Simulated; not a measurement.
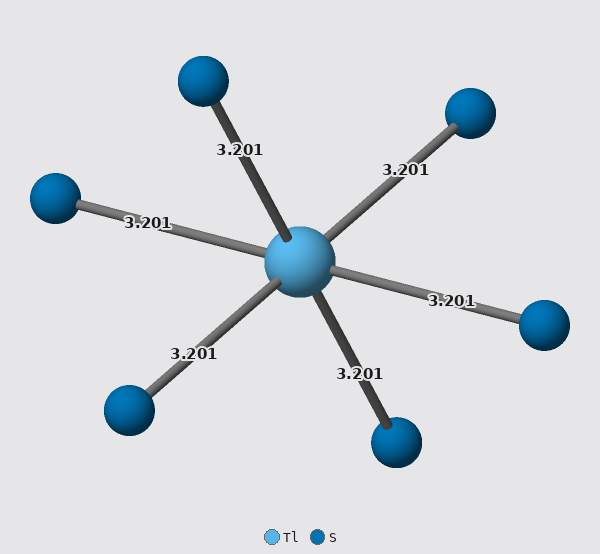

The surroundings of site Tl1 (at 0.667, 0.333, 0.833) in YTlS2 in space group R-3m, with bond lengths in Å.

Source of the atomic positions: the end point of a relaxation with DFT PBE+D3(BJ), scalar-relativistic, plane waves, PAW.

```
CELL_PARAMETERS angstrom
3.97945 0.00000 0.00000
-1.98973 3.44631 0.00000
0.00000 0.00000 22.30386
ATOMIC_POSITIONS crystal
Y 0.00000 0.00000 0.00000
Tl 0.66667 0.33333 0.83333
S 0.00000 0.00000 0.73343
S 0.33333 0.66667 0.93324
Y 0.66667 0.33333 0.33333
Tl 0.33333 0.66667 0.16667
S 0.66667 0.33333 0.06676
S 0.00000 0.00000 0.26657
Y 0.33333 0.66667 0.66667
Tl 0.00000 0.00000 0.50000
S 0.33333 0.66667 0.40009
S 0.66667 0.33333 0.59991
```

Bond valence s = exp((R0 − d)/b), R0 fitted to published crystal structures with b = 0.37 Å; R0 in Å: Tl+–S 2.538.

### Calculate the bond-valence sum of Tl1 from the bonds drawn.

6 × 0.167 = 1.00 v.u., against a formal valence of 1: a close match.

Further R0 (Å): Y3+–S 2.482.

### And over the whole structure?

```csv
site,"x, y, z",formal valence,bond-valence sum,difference
Y1,"0.000, 0.000, 0.000",+3,3.02,0.02
Tl1,"0.667, 0.333, 0.833",+1,1.00,0.00
S1,"0.000, 0.000, 0.733",−2,2.01,0.01
```

These sums include all anions within 5 Å. The global instability index (root mean square of the differences over all atoms) is 0.01 v.u.: little strain. Cells relaxed with PBE tend to have slightly long bonds, which lowers the sums.

Cost: a run of the PBE+D3(BJ) cell relaxation behind this (4 atoms in its input) needed 25 s on 4 threads of Intel Xeon Platinum 8488C (Sapphire Rapids), with a peak memory of 0.75 GiB. Launch command: `dft run input.yaml --threads 4 --pin off --max-ram 9216MiB --backend cpu --events-out ev --progress --plain --runs-dir out`. The host was shared with other jobs. The program was a development build.
